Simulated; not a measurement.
# Fermi surface of YbBi2ClO4 (space group P4/mmm, No. 123)

```
CELL_PARAMETERS angstrom
3.82710 0.00000 0.00000
0.00000 3.82710 0.00000
0.00000 0.00000 8.85600
ATOMIC_POSITIONS crystal
Yb 0.00000 0.00000 0.00000
Bi 0.50000 0.50000 0.71940
Bi 0.50000 0.50000 0.28060
Cl 0.00000 0.00000 0.50000
O 0.50000 0.00000 0.84700
O 0.00000 0.50000 0.84700
O 0.50000 0.00000 0.15300
O 0.00000 0.50000 0.15300
```

All numbers here come from an electronic-structure code, DFT PBE, scalar-relativistic, plane waves, PAW; levels and slopes on a dense k mesh at the converged density. Collinear spin polarisation. k mesh for the levels: 28×28×12. The geometry was not relaxed (residual pressure 5 GPa).

### 1. The sheets

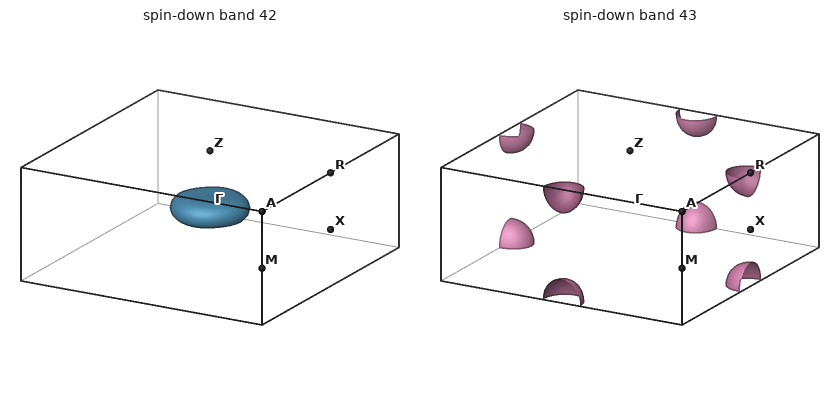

The figure shows the computed Fermi surface of this crystal. Each panel holds one band. The brighter face of a sheet looks towards empty states.

Q: What does each sheet look like, and where are the electron and hole pockets?

A: Two bands cross the Fermi level; this is a semimetal: only small electron and hole pockets.

Spin-down band 42: one hole pocket centred at Γ (1.3 % of the zone).
Spin-down band 43: two electron pockets centred at R (each 0.66 % of the zone), only 20 meV deep.
A pocket cut by a face of the zone is counted once with the part on the opposite face.
The shape of the surface of all these bands changes its kind within 0.04 eV of this level, so small parts may appear, vanish, join or separate.

### 2. Weight on the atoms

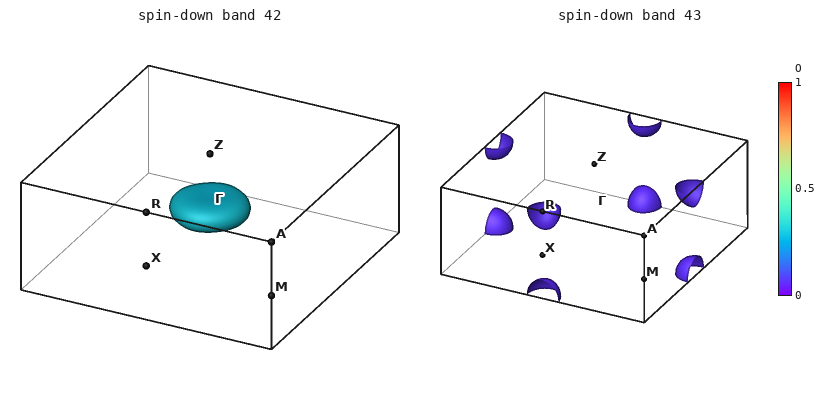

Fermi surface of this crystal, coloured by the weight of the states on O (Voronoi cells).

Q: On which elements do the states at the Fermi level lie?

A: Spin-down band 42: Yb (64 %) and O (30 %). Spin-down band 43: Yb (92 %); O holds 6 %.

### 3. Cuts and bands

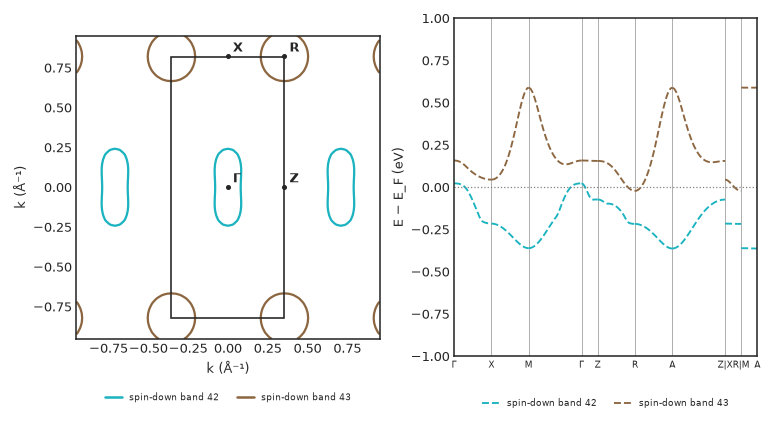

This crystal: cut through the Fermi surface in the plane through Γ, Z and R, and the bands that cross the Fermi level.

Q: For each band, read its level at the labelled points (eV from the Fermi level).

A:
```
             band      Γ      Z      M      A      R      X
spin-down band 42  +0.02  −0.07  −0.36  −0.36  −0.22  −0.21
spin-down band 43  +0.16  +0.16  +0.59  +0.59  −0.02  +0.04
```

Negative values are filled states.

### 4. Speeds

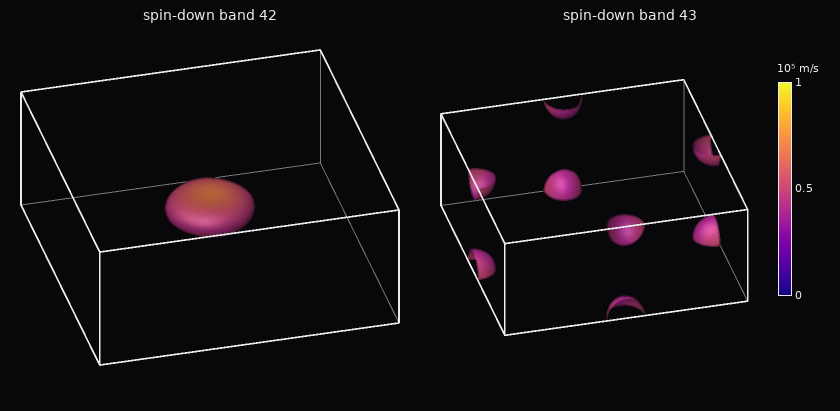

Fermi surface of this crystal, coloured by the Fermi speed.

Q: How fast are the electrons on each sheet?

A: Spin-down band 42: 0.42 to 0.68 × 10⁵ m/s over most of the sheet, 0.53 × 10⁵ m/s on average over states. Spin-down band 43: 0.39 to 0.50 × 10⁵ m/s over most of the sheet, 0.45 × 10⁵ m/s on average over states.

Q: Which of these bands adds most to the density of states at the Fermi level?

A: Spin-down band 43, with 0.97 of 1.7 states/eV per cell.

The f shell has no Hubbard term here, so f bands at the Fermi level, and with them the metal itself, can be an artefact. No Hubbard term was used, so a compound that is really a magnetic or Mott insulator can come out metallic. Semilocal functionals overstate band overlaps, so a small overlap like this can be a small gap in truth. The run ends with a net moment of 1.0 μB a cell, the order reached from its starting moments, not necessarily the lowest. Spin-orbit coupling is left out; with Yb and Bi it can split, shift or remove sheets. Spin-down band 42 and spin-down band 43 end within 0.03 eV of the Fermi level, so pockets and density of states there aren't settled. Necks and pockets thinner than about two mesh steps aren't resolved, so separate pockets may in truth be joined.

Time for the whole run: 11 min on 2 threads of Arm Neoverse N1, on a shared host, peak memory 4 GiB.
